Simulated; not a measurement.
# Geometry relaxation, with input and output: Cu$_{3}$Ni (part 2 of 3)

Cu$_{3}$Ni (Cmmm, 4 atoms in the cell); DFT PBEsol, scalar-relativistic, plane waves, PAW, spin-polarised; cutoff 420 eV, 18×18×6 k-mesh, Gaussian smearing of 0.1 eV, collinear spins. The structure derives from a Materials Project entry.

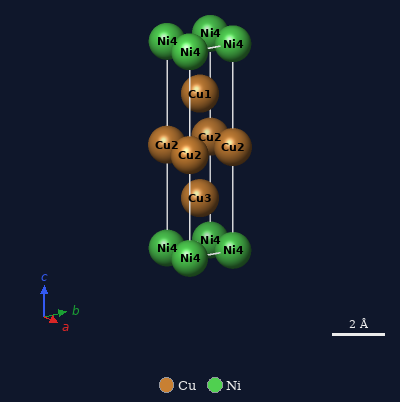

*The geometry at step 3 of the log (spheres-only view of the cell of the calculation, seen slightly off an axis; atoms are numbered from 1 in the order of the input).*

### The program's output, continued
```
SCF iter   1: F=—  HF=-25571.107615 eV  |F-HF|=—  |Δ(HF+E_count)|=         —  Δρ=1.14e-5 (↑1.14e-5 ↓1.14e-5)  dr2=4.08e-8  dr2_m=6.00e-11  M=0.000 μB ∫|m|=0.000 μB  β_m=0.65  ethr=1.39e-9  ⟨swp⟩=4.9  Hψ=238103  notcnv=0
SCF iter   2: F=—  HF=-25571.107615 eV  |F-HF|=—  |Δ(HF+E_count)|=   9.96e-8  Δρ=1.84e-5 (↑1.83e-5 ↓1.84e-5)  dr2=5.34e-7  dr2_m=7.29e-11  M=0.000 μB ∫|m|=0.000 μB  β_m=0.30  ethr=5.44e-11  ⟨swp⟩=2.0  Hψ=60918  notcnv=0
SCF iter   3: F=—  HF=-25571.107615 eV  |F-HF|=—  |Δ(HF+E_count)|=   5.13e-8  Δρ=7.87e-6 (↑7.87e-6 ↓7.62e-6)  dr2=1.62e-7  dr2_m=5.53e-11  M=0.000 μB ∫|m|=0.000 μB  β_m=0.26  ethr=5.44e-11  ⟨swp⟩=2.0  Hψ=60876  notcnv=0
SCF iter   4: F=—  HF=-25571.107615 eV  |F-HF|=—  |Δ(HF+E_count)|=   4.37e-9  Δρ=7.17e-6 (↑7.04e-6 ↓7.17e-6)  dr2=8.24e-8  dr2_m=2.15e-10  M=0.000 μB ∫|m|=0.000 μB  β_m=0.20  ethr=5.44e-11  ⟨swp⟩=2.0  Hψ=47044  notcnv=0
SCF iter   5: F=—  HF=-25571.107615 eV  |F-HF|=—  |Δ(HF+E_count)|=   9.35e-9  Δρ=2.37e-6 (↑2.17e-6 ↓2.37e-6)  dr2=8.86e-9  dr2_m=2.97e-11  M=0.000 μB ∫|m|=0.000 μB  β_m=0.20  ethr=5.44e-11  ⟨swp⟩=2.5  Hψ=44276  notcnv=0
SCF iter   6: F=—  HF=-25571.107615 eV  |F-HF|=—  |Δ(HF+E_count)|=  1.16e-10  Δρ=1.35e-6 (↑9.45e-7 ↓1.35e-6)  dr2=6.26e-10  dr2_m=2.20e-10  M=0.000 μB ∫|m|=0.000 μB  β_m=0.60  ethr=1.18e-11  ⟨swp⟩=1.0  Hψ=33490  notcnv=0
SCF iter   7: F=—  HF=-25571.107615 eV  |F-HF|=—  |Δ(HF+E_count)|=  9.50e-10  Δρ=1.04e-6 (↑5.98e-7 ↓1.04e-6)  dr2=4.05e-10  dr2_m=2.02e-10  M=0.000 μB ∫|m|=0.000 μB  β_m=0.80  ethr=1.00e-12  ⟨swp⟩=2.3  Hψ=45313  notcnv=0
SCF iter   8: F=—  HF=-25571.107615 eV  |F-HF|=—  |Δ(HF+E_count)|=  9.75e-10  Δρ=1.15e-6 (↑1.15e-6 ↓3.61e-7)  dr2=3.59e-10  dr2_m=1.91e-10  M=0.000 μB ∫|m|=0.000 μB  β_m=0.62  ethr=1.00e-12  ⟨swp⟩=2.0  Hψ=56339  notcnv=0
SCF iter   9: F=—  HF=-25571.107615 eV  |F-HF|=—  |Δ(HF+E_count)|=  1.38e-10  Δρ=8.32e-7 (↑5.47e-7 ↓8.32e-7)  dr2=2.72e-11  dr2_m=1.92e-10  M=0.000 μB ∫|m|=0.000 μB  β_m=0.56  ethr=1.00e-12  ⟨swp⟩=2.0  Hψ=44678  notcnv=0
SCF iter  10: F=—  HF=-25571.107615 eV  |F-HF|=—  |Δ(HF+E_count)|=  1.49e-10  Δρ=1.10e-6 (↑1.10e-6 ↓3.91e-7)  dr2=4.69e-10  dr2_m=1.68e-10  M=0.000 μB ∫|m|=0.000 μB  β_m=0.78  ethr=1.00e-12  ⟨swp⟩=2.0  Hψ=51971  notcnv=0  recentre
SCF iter  11: F=—  HF=-25571.107615 eV  |F-HF|=—  |Δ(HF+E_count)|=  2.55e-11  Δρ=5.80e-7 (↑5.80e-7 ↓1.96e-7)  dr2=3.03e-10  dr2_m=2.15e-11  M=0.000 μB ∫|m|=0.000 μB  β_m=0.71  ethr=1.00e-12  ⟨swp⟩=1.0  Hψ=33488  notcnv=0
SCF iter  12: F=—  HF=-25571.107615 eV  |F-HF|=—  |Δ(HF+E_count)|=  1.42e-10  Δρ=3.31e-7 (↑3.31e-7 ↓1.40e-7)  dr2=2.12e-11  dr2_m=2.19e-11  M=0.000 μB ∫|m|=0.000 μB  β_m=0.85  ethr=1.00e-12  ⟨swp⟩=2.0  Hψ=37901  notcnv=0
SCF iter  13: F=—  HF=-25571.107615 eV  |F-HF|=—  |Δ(HF+E_count)|=  3.27e-11  Δρ=6.90e-7 (↑6.90e-7 ↓5.46e-7)  dr2=1.51e-11  dr2_m=1.55e-10  M=0.000 μB ∫|m|=0.000 μB  β_m=0.93  ethr=1.00e-12  ⟨swp⟩=1.0  Hψ=33488  notcnv=0  recentre
SCF iter  14: F=—  HF=-25571.107615 eV  |F-HF|=—  |Δ(HF+E_count)|=  3.64e-12  Δρ=6.86e-7 (↑6.86e-7 ↓2.68e-7)  dr2=1.26e-10  dr2_m=8.37e-11  M=0.000 μB ∫|m|=0.000 μB  β_m=0.96  ethr=1.00e-12  ⟨swp⟩=2.0  Hψ=47536  notcnv=0
SCF iter  15: F=—  HF=-25571.107615 eV  |F-HF|=—  |Δ(HF+E_count)|=  2.18e-11  Δρ=6.52e-7 (↑6.52e-7 ↓5.50e-7)  dr2=7.86e-12  dr2_m=1.47e-10  M=0.000 μB ∫|m|=0.000 μB  β_m=0.98  ethr=1.00e-12  ⟨swp⟩=2.0  Hψ=47686  notcnv=0
SCF iter  16: F=—  HF=-25571.107615 eV  |F-HF|=—  |Δ(HF+E_count)|=  3.27e-11  Δρ=5.13e-7 (↑5.13e-7 ↓4.80e-7)  dr2=9.00e-13  dr2_m=1.00e-10  M=0.000 μB ∫|m|=0.000 μB  β_m=0.99  ethr=1.00e-12  ⟨swp⟩=2.0  Hψ=40583  notcnv=0
SCF iter  17: F=—  HF=-25571.107615 eV  |F-HF|=—  |Δ(HF+E_count)|=  6.55e-11  Δρ=2.18e-7 (↑1.12e-7 ↓2.18e-7)  dr2=6.41e-12  dr2_m=1.09e-11  M=0.000 μB ∫|m|=0.000 μB  β_m=0.96  ethr=1.00e-12  ⟨swp⟩=2.0  Hψ=58725  notcnv=0
SCF iter  18: F=-25571.107615 eV  HF=-25571.107615 eV  |F-HF|=3.64e-11  |Δ(HF+E_count)|=  1.09e-11  Δρ=1.29e-7 (↑1.29e-7 ↓9.08e-8)  dr2=3.06e-11  dr2_m=1.53e-13  M=0.000 μB ∫|m|=0.000 μB  ethr=1.00e-12  ⟨swp⟩=4.8  Hψ=157967  notcnv=0
the starting moments were not kept: the SCF closed with an absolute magnetisation of 4.5e-5 μB, where they sum to 0.28 μB in size (1 site). That is at most 0.1 of that sum.
SCF 6 converged in 18 iterations: F = -25571.107615 eV  dr2 = 3.06e-11
relax step   6: F+E_penalty+E_count = -25571.10761482 eV  Δ(F+E_penalty+E_count) = +2.688e-4 eV  max|allowed force component| = 1.138e-3 eV/Å  Δτ_max = 0.0000 Å  P = +0.007 GPa  Ω = 44.336 Å³  stress off target by 1.57e-2 GPa  SCF on the basis re-selected at this cell (its energy is not comparable with the rows above)  (18 SCF iters)
```

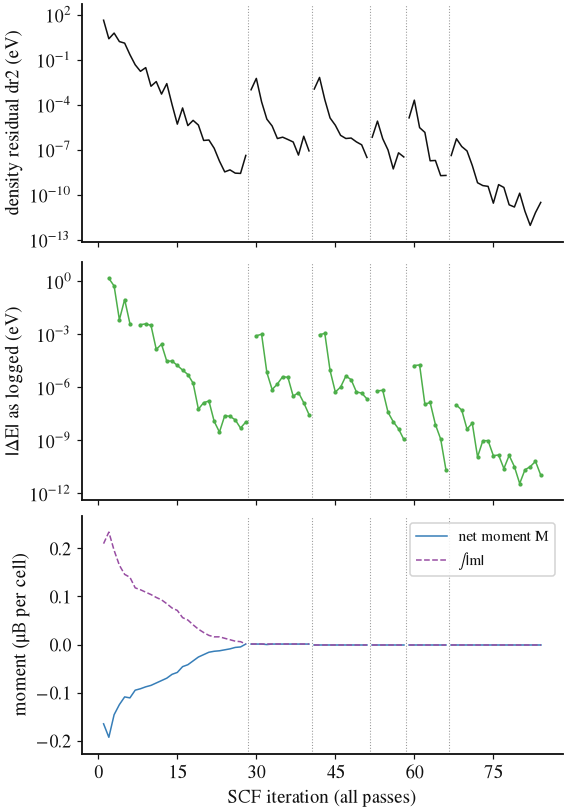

*Convergence of the self-consistent field: density residual dr2, size of the energy change and magnetic moment against the SCF iteration. The dotted lines part the SCF passes of the relaxation: geometry steps, rejected trials and re-solves on a re-selected basis.*

The 6 passes take 7 to 28 iterations each, 84 in all. The net moment goes from −0.2 to 0.0 μB per cell, and ∫|m| falls to zero.

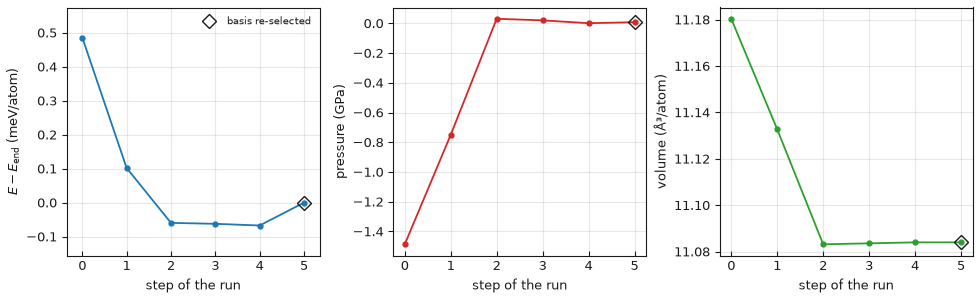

*Progress of the relaxation, step by step (the first geometry is step 0 here and step 1 in the log).*

After 4 geometry steps the energy has fallen by 0.6 meV per atom. The largest force component goes from 0.018 to 0.0011 eV/Å. The pressure goes from −1.49 to 0.01 GPa. No atom moves by more than 0.005 Å relative to the cell. Cell: a 2.632 → 2.633 Å (0.0 %), b 4.121 → 4.100 Å (−0.5 %), c 8.246 → 8.215 Å (−0.4 %). Volume −0.9 %. Among the contacts that change: Cu1–Cu2 2.469 → 2.460 Å, Cu1–Cu1 2.445 → 2.436 Å, Ni4–Ni4 2.445 → 2.436 Å, Cu1–Ni4 2.423 → 2.419 Å. The space group stays Cmmm (No. 65). A last SCF at the same geometry on a re-selected plane-wave basis shifts the energy by +0.1 meV per atom. (Atoms are counted from 1 in the order of the input.)

```
basis re-selected at this cell: Δ(F+E_penalty+E_count) = +2.688e-4 eV, ΔP = +0.006 GPa vs the last step (what re-selecting the basis moved, of the pressure what is left beyond the Pulay correction that the steps carried, after the strain that the cell walked since its last selection, with what the two solves' SCF thresholds leave and, on support functions, any second-order correction that the steps lacked; it is no measure of the basis error at this ecutwfc). This SCF's stress stands 1.57e-2 GPa from its target on what of the cell is left free (relax.cell.stress_tol is 5.00e-2 GPa) and its largest allowed force component is 1.14e-3 eV/Å (relax.f_tol is 5.00e-3 eV/Å): within both
SCF converged after 18 iterations
Magnetization: 0.0000 μB (37.5000 up, 37.5000 down)
Absolute magnetization: 0.0000 μB (∫|ρ↑−ρ↓|, with the PAW one-centre terms)
Spin contamination: 0.0000 ħ² per cell (⟨S²⟩ above its minimum at these occupations)
Per-site moments (μB) at R_I (Å): [(-3.0036145197736707e-7, 0.9977282463036434), (-1.3197612615688066e-7, 1.0049652798939233), (-3.0036145197452474e-7, 0.9977282463036424), (4.124569328429722e-5, 0.9977282463036424)]
Free energy (F): -25571.107615 eV
Harris-Foulkes:  -25571.107615 eV  (|F-HF|=3.64e-11)
Internal energy: -25571.095957 eV  (E = F + TS)
E sigma→0 (E₀):  -25571.101786 eV
Entropy (-TS):   -0.011658 eV (-2.915 meV/atom)
Fermi energy:    17.748150 eV
--- Per-component energies (eV) ---
  E_band       = -1303.992342
  E_kinetic    = 1185.895991
  E_local      = -15281.051633  (includes V_loc(G=0)·N_el)
  E_nonlocal   = 1811.221064
  E_hartree    = 6653.935893
  E_xc         = -352.897078
  E_vxc        = -457.285666  (∫ρ·V_xc dr)
  E_paw        = -6473.373983  (= ΣΔE_a)
  E_vpaw       = -1870.645483  (= ΣTr[D̂ρ^β])
  E_aug_tail   = 0.001422  (compensation charges beyond the density's cutoff)
  E_ewald      = -13115.643529
  E_core_change = 0.815895  (= ΣΔE_core)
  E_smearing   = -0.011658  (= −TS)
  E_closure    = 0.000000  (closes the sum)
  Σ components = -25571.107615   (vs F -25571.107615, Δ=0.00e0)
--- Forces (eV/Å), atoms counted from 1 ---
  atom   1  Cu     0.00000000     0.00000000     0.00113806
  atom   2  Cu    -0.00000000     0.00000000     0.00000000
  atom   3  Cu     0.00000000     0.00000000    -0.00113806
  atom   4  Ni    -0.00000000     0.00000000     0.00000000
  max |Σ_I F_I| component: 1.97e-30 eV/Å
--- Stress (GPa, compression-positive) ---
        0.013464       0.000000       0.000000
        0.000000      -0.007121       0.000000
        0.000000       0.000000       0.015693
  P = ⅓ Tr σ = 0.0073 GPa (0.073 kbar)
--- Band table (eV; the first three rows and the last of 728) ---
  k-point 0 ↑: bands = ["-94.5740", "-94.5102", "-94.5096", "-84.7728", "-52.1137", "-52.0576", "-52.0316", "-52.0246", "-52.0055", "-51.9981", "-51.9952", "-51.9452", "-51.9452", "-45.3160", "-45.2465", "-45.2048", "8.1401", "10.2267", "10.5087", "12.6103", "14.2324", "14.3195", "14.4012", "14.4801", "14.6191", "14.9353", "15.0897", "15.2612", "15.2618", "15.5940", "15.6992", "15.7476", "15.7714", "15.8448", "15.8837", "15.9804", "16.6867", "16.7790", "17.4233", "17.4491", "22.2711", "30.8432", "31.0563", "37.8291", "38.5444", "40.2925"]
  k-point 1 ↑: bands = ["-94.5740", "-94.5102", "-94.5096", "-84.7728", "-52.1136", "-52.0576", "-52.0317", "-52.0246", "-52.0054", "-51.9981", "-51.9952", "-51.9452", "-51.9452", "-45.3160", "-45.2465", "-45.2048", "8.2027", "9.7367", "11.0329", "12.5780", "14.2359", "14.3200", "14.4440", "14.4686", "14.6274", "14.9530", "15.0816", "15.2572", "15.2860", "15.5277", "15.6743", "15.7474", "15.7711", "15.8454", "15.8834", "16.0379", "16.5278", "16.6885", "17.4233", "17.4401", "22.7074", "28.9597", "33.0314", "37.9017", "38.6443", "39.6150"]
  k-point 2 ↑: bands = ["-94.5740", "-94.5102", "-94.5096", "-84.7728", "-52.1136", "-52.0576", "-52.0319", "-52.0246", "-52.0052", "-51.9981", "-51.9952", "-51.9452", "-51.9452", "-45.3160", "-45.2465", "-45.2048", "8.3824", "9.2178", "11.6205", "12.4672", "14.2436", "14.3218", "14.4476", "14.5814", "14.6414", "14.9963", "15.0786", "15.2522", "15.3198", "15.4142", "15.5578", "15.7470", "15.7705", "15.8465", "15.8827", "16.0766", "16.1262", "16.6867", "17.4214", "17.4233", "23.8038", "27.1016", "35.1730", "38.1172", "38.9264", "38.9968"]
  k-point 363 ↓: bands = ["-94.5556", "-94.4920", "-94.4916", "-84.7423", "-52.1593", "-52.1026", "-52.0894", "-52.0789", "-52.0778", "-52.0426", "-52.0391", "-52.0140", "-51.9935", "-45.4464", "-45.3817", "-45.1765", "12.7402", "12.9553", "13.0445", "13.0730", "13.3732", "13.6684", "14.4667", "14.6624", "14.8133", "15.1684", "15.2190", "15.7805", "15.8875", "16.0129", "16.3266", "16.4242", "16.4583", "17.0282", "17.0975", "17.9945", "18.4448", "18.5321", "22.0170", "22.6989", "23.3769", "23.8105", "24.2546", "24.3188", "29.9450", "30.3252"]
--- Relaxed structure (5 steps of the walk, 5 accepted, 1 SCFs on fresh bases) ---
  F+E_penalty+E_count = -25571.10761482 eV   max|allowed force component| = 1.138e-3 eV/Å   (the final SCF, on the basis selected at the relaxed cell)
  cell:  # Å, volume = 44.3360 Å³
    - [1.3163485001036987, -2.050044942122819, 0.0]
    - [1.3163485001036987, 2.050044942122819, 0.0]
    - [0.0, 0.0, 8.214703168029775]
  atoms:
    - { symbol: Cu, position: [0.49999999999999994, 0.49999999999999994, 0.7529838992844994] }
    - { symbol: Cu, position: [-2.500757078175972e-37, -2.500757078175972e-37, 0.4999999999999999] }
    - { symbol: Cu, position: [0.49999999999999994, 0.49999999999999994, 0.24701610071550026] }
    - { symbol: Ni, position: [-3.929761122847957e-37, -3.929761122847957e-37, 0.0] }
--- Löwdin populations: 4 sites ---
  site symbol       q [e]    m [muB]
     0     Cu     18.7825     0.0000
     1     Cu     18.8224    -0.0000
     2     Cu     18.7825     0.0000
     3     Ni     17.8709     0.0000
  spilling = 0.009888 (of n_electrons = 75.000000)
```

### File populations.tsv
```
# site	symbol	l	j	q_up	q_dn
# orbitals = lowdin
# n_electrons = 75.000000
# spilling = 0.009888
0	Cu	0_3S	-	0.997849	0.997849
0	Cu	0_4S	-	0.506397	0.506397
0	Cu	1_3P	-	2.999418	2.999418
0	Cu	2_3D	-	4.887598	4.887598
1	Cu	0_3S	-	0.997835	0.997835
1	Cu	0_4S	-	0.519713	0.519713
1	Cu	1_3P	-	2.999484	2.999484
1	Cu	2_3D	-	4.894184	4.894184
2	Cu	0_3S	-	0.997849	0.997849
2	Cu	0_4S	-	0.506397	0.506397
2	Cu	1_3P	-	2.999418	2.999418
2	Cu	2_3D	-	4.887598	4.887598
3	Ni	0_3S	-	0.997901	0.997901
3	Ni	0_4S	-	0.474610	0.474610
3	Ni	1_3P	-	2.999152	2.999152
3	Ni	2_3D	-	4.463819	4.463779
```

### Trajectory as extended XYZ (Å, eV, eV/Å), 6 frames, from step=1 to step=6
```
4
Lattice="1.3162 -2.0604 0.0000 1.3162 2.0604 0.0000 0.0000 0.0000 8.2459" Properties=species:S:1:pos:R:3:forces:R:3 step=1 energy=-25571.10567 pressure_GPa=-1.49
Cu    1.3162    0.0000    6.2117    0.0000   0.0000  -0.0184
Cu    0.0000    0.0000    4.1229    0.0000   0.0000   0.0000
Cu    1.3162    0.0000    2.0342    0.0000   0.0000   0.0184
Ni    0.0000    0.0000    0.0000    0.0000   0.0000   0.0000
4
Lattice="1.3148 -2.0564 0.0000 1.3148 2.0564 0.0000 0.0000 0.0000 8.2347" Properties=species:S:1:pos:R:3:forces:R:3 step=2 energy=-25571.10721 pressure_GPa=-0.75
Cu    1.3148    0.0000    6.2021    0.0000   0.0000  -0.0116
Cu    0.0000    0.0000    4.1173    0.0000   0.0000   0.0000
Cu    1.3148    0.0000    2.0325    0.0000   0.0000   0.0116
Ni    0.0000    0.0000    0.0000    0.0000   0.0000   0.0000
4
Lattice="1.3141 -2.0517 0.0000 1.3141 2.0517 0.0000 0.0000 0.0000 8.2217" Properties=species:S:1:pos:R:3:forces:R:3 step=3 energy=-25571.10785 pressure_GPa=0.03
Cu    1.3141    0.0000    6.1909    0.0000   0.0000  -0.0004
Cu    0.0000    0.0000    4.1108    0.0000   0.0000   0.0000
Cu    1.3141    0.0000    2.0308    0.0000   0.0000   0.0004
Ni    0.0000    0.0000    0.0000    0.0000   0.0000   0.0000
4
Lattice="1.3146 -2.0513 0.0000 1.3146 2.0513 0.0000 0.0000 0.0000 8.2204" Properties=species:S:1:pos:R:3:forces:R:3 step=4 energy=-25571.10786 pressure_GPa=0.02
Cu    1.3146    0.0000    6.1899    0.0000   0.0000   0.0003
Cu    0.0000    0.0000    4.1102    0.0000   0.0000   0.0000
Cu    1.3146    0.0000    2.0305    0.0000   0.0000  -0.0003
Ni    0.0000    0.0000    0.0000    0.0000   0.0000   0.0000
4
Lattice="1.3163 -2.0500 0.0000 1.3163 2.0500 0.0000 0.0000 0.0000 8.2147" Properties=species:S:1:pos:R:3:forces:R:3 step=5 energy=-25571.10788 pressure_GPa=0.00
Cu    1.3163    0.0000    6.1855    0.0000   0.0000   0.0011
Cu    0.0000    0.0000    4.1074    0.0000   0.0000   0.0000
Cu    1.3163    0.0000    2.0292    0.0000   0.0000  -0.0011
Ni    0.0000    0.0000    0.0000    0.0000   0.0000   0.0000
4
Lattice="1.3163 -2.0500 0.0000 1.3163 2.0500 0.0000 0.0000 0.0000 8.2147" Properties=species:S:1:pos:R:3:forces:R:3 step=6 energy=-25571.10762 pressure_GPa=0.01
Cu    1.3163    0.0000    6.1855    0.0000   0.0000   0.0011
Cu    0.0000    0.0000    4.1074    0.0000   0.0000   0.0000
Cu    1.3163    0.0000    2.0292    0.0000   0.0000  -0.0011
Ni    0.0000    0.0000    0.0000    0.0000   0.0000   0.0000
```

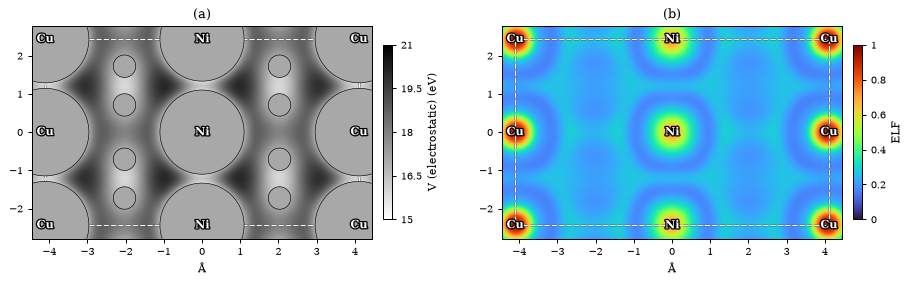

*(a) electrostatic potential energy of an electron; (b) ELF on the (110) plane of the conventional cell. Grey discs, where drawn, cover atomic cores.*

The plane passes through Cu and Ni nuclei. Cu–Cu (2.44 Å): the ELF is about 0.20 at the midpoint; no shared electron pair. Ni–Ni (2.44 Å): the ELF is about 0.25 at the midpoint; no localised pair between them. The strong features right at Cu and Ni lie inside the PAW spheres (semicore, d or f shells) and say nothing about bonding. Outside the cores the potential energy rises away from the atoms and is highest about 1.5 Å from the nearest atoms; outside the discs it spans about 4 eV, and its zero is arbitrary. In a PAW calculation such maps are meaningful between the atoms, not at the nuclei.

The run was set up as follows.

### The input
```yaml
crystal:
  lattice:
    - [1.3161551, -2.06036076, 0.0]
    - [1.3161551, 2.06036076, 0.0]
    - [0.0, 0.0, 8.24586025]
  atoms:
    - { symbol: Cu, position: [0.5, 0.5, 0.75330878] }
    - { symbol: Cu, position: [0.0, 0.0, 0.5] }
    - { symbol: Cu, position: [0.5, 0.5, 0.24669122] }
    - { symbol: Ni, position: [0.0, 0.0, 0.0], spin: -0.28 }
basis:
  ecutwfc: 420
kpoints:
  mp_grid: { grid: [18, 18, 6] }
hamiltonian:
  xc: pbesol
scf:
  occupations: { method: gaussian, width: 0.1 }
output:
  forces: true
  stress: true
  eigenvalues: true
  populations: true
  write_density: true
  write_potential: true
  elf: true
  volumetric_format: npy
magnetization:
  spin_polarized: true
relax:
  adjacent_minimum: "off"
  f_tol: 0.005
  max_steps: 80
  cell: { stress_tol: 0.05 }
```

Command:
```bash
dft run input.yaml --threads 1 --pin off --max-ram 2560MiB --backend cpu --events-out ev --progress --plain --runs-dir out
```

The PBEsol cell relaxation behind this (4 atoms in its input) took 14 min on one thread of Arm Neoverse V2, with a peak memory of 1.2 GiB. The host was shared, and the program was a development build.
